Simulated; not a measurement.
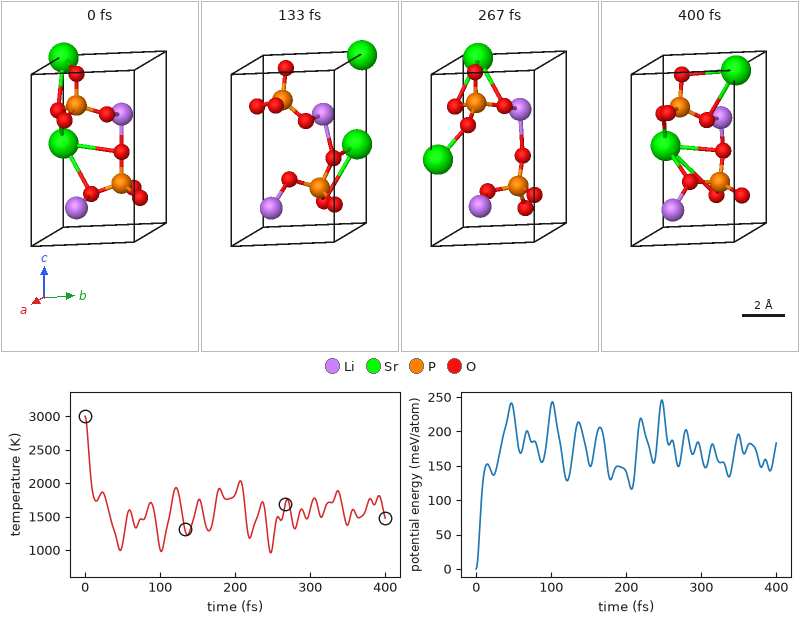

Molecular dynamics of a 14-atom cell of SrLiPO4 (set up in P6_3), 400 fs long. Frames and the history of the run. The picture is a ball-and-stick view of the simulation cell, seen slightly off an axis. Atoms that leave the cell re-enter on the other side. Bonds to atoms that aren't drawn are left out.

These are results of an electronic-structure code, DFT PBE, scalar-relativistic, plane waves, PAW, not measurements. Settings: plane-wave cutoff 420 eV; k-point mesh 2 × 2 × 1; Fermi-Dirac smearing 0.05 eV; low-accuracy preset; constant energy (NVE); velocities drawn for 3000 K; time step 1 fs.

Question: Describe the run.

Answer: Root-mean-square distances from the starting positions over the second half, with the common drift of all atoms taken out: O 0.64 Å, Sr 0.48 Å, Li 0.37 Å, P 0.27 Å. Against the typical shortest distance between atoms in the first frame, about 1.6 Å these are large excursions, but over 400 fs one can't yet tell strong vibration from the start of diffusion. Over the second half the temperature averages 1577 K (spread ±205 K). The potential energy in the second half lies on average 171 meV per atom above the first frame. The total energy stays between 0 and 0.69 meV per atom of its start. A straight-line fit has a slope that amounts to −0.017 meV per atom over 400 fs (under 0.1 % of the mean kinetic energy), and the ripple about it is 0.3 % of the kinetic energy's fluctuation. With a drift under 2 % and a ripple under 7 %, the integration is accurate.

Limits of the set-up: the program's low-accuracy preset was used.

Run time: the PBE dynamics run behind this (14 atoms in its input) needed 11 min of wall time on one thread of Arm Neoverse V1, with a peak memory of 0.45 GiB. The command was `dft run input.yaml --threads 1 --pin off --max-ram 3072MiB --backend cpu --events-out ev --progress --plain --runs-dir out`. The host was shared with other jobs. The program was a development build.
